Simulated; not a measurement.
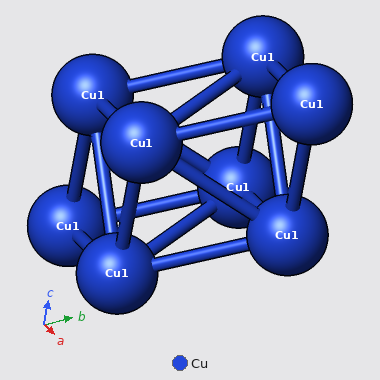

The system is Cu (Fm-3m, No. 225; 1 atom in the cell); the picture shows the reference structure. The energy is mapped over two homogeneous strains (x, y and z along the cube axes). First axis: engineering shear strain xy. Second axis: strain +e along x and -e along y. Nothing is relaxed (symmetry fixes all fractional coordinates). The grid has 7 × 7 points; 16 points were computed and 33 follow by symmetry. Points are written as (first, second). Energies are in meV/atom, from the lowest grid point. Theory: DFT PBEsol, scalar-relativistic, plane waves, PAW. Settings: cutoff 520 eV, k-mesh 22×22×22, gaussian smearing 0.15 eV, no spin polarisation.

Its coordinates:

```xyz
1
Lattice="0.0000 1.7816 1.7816 1.7816 0.0000 1.7816 1.7816 1.7816 0.0000" Properties=species:S:1:pos:R:3 pbc="T T T"
Cu    0.0000    0.0000    0.0000
```

Range: engineering shear strain xy from −14.0 to 14.0 %; strain +e along x and -e along y from −15 to 15 %.

Question: What landscape does the calculation give?

Answer: The lowest grid point is at (0.0 %, 0 %). No other kind of well shows on this grid. The highest grid point, (−14.0 %, −15 %), lies 158 meV/atom above the lowest. Round the minimum the two coordinates are nearly uncoupled.

```tsv
second ↓, first →	−14.0	−9.3	−4.7	0.0	4.7	9.3	14.0
15	158	128	110	103	110	128	158
10	107	73	52	45	52	73	107
5	79	41	19	12	19	41	79
0	69	30	8	0	8	30	69
−5	79	41	19	12	19	41	79
−10	107	73	52	45	52	73	107
−15	158	128	110	103	110	128	158
```

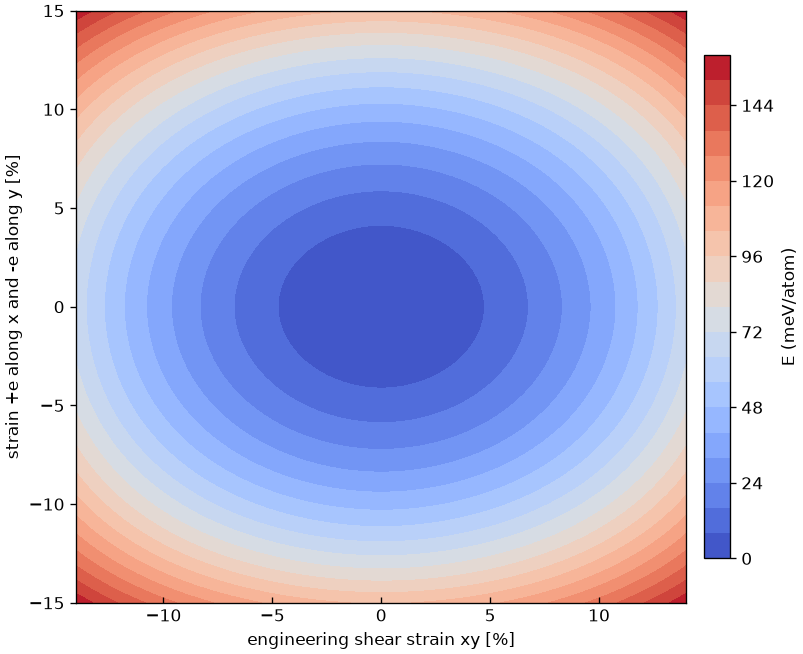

The picture shows filled contours. Between grid points the surface is interpolated.

Each point was launched as `dft run input.yaml --threads 1 --pin off --max-ram 2048MiB --backend cpu --events-out ev --progress --plain --runs-dir out`. The whole map (16 points run) took 14 min on 1 thread of Arm Neoverse N1 (shared host).

PAW datasets: the set soft_1.
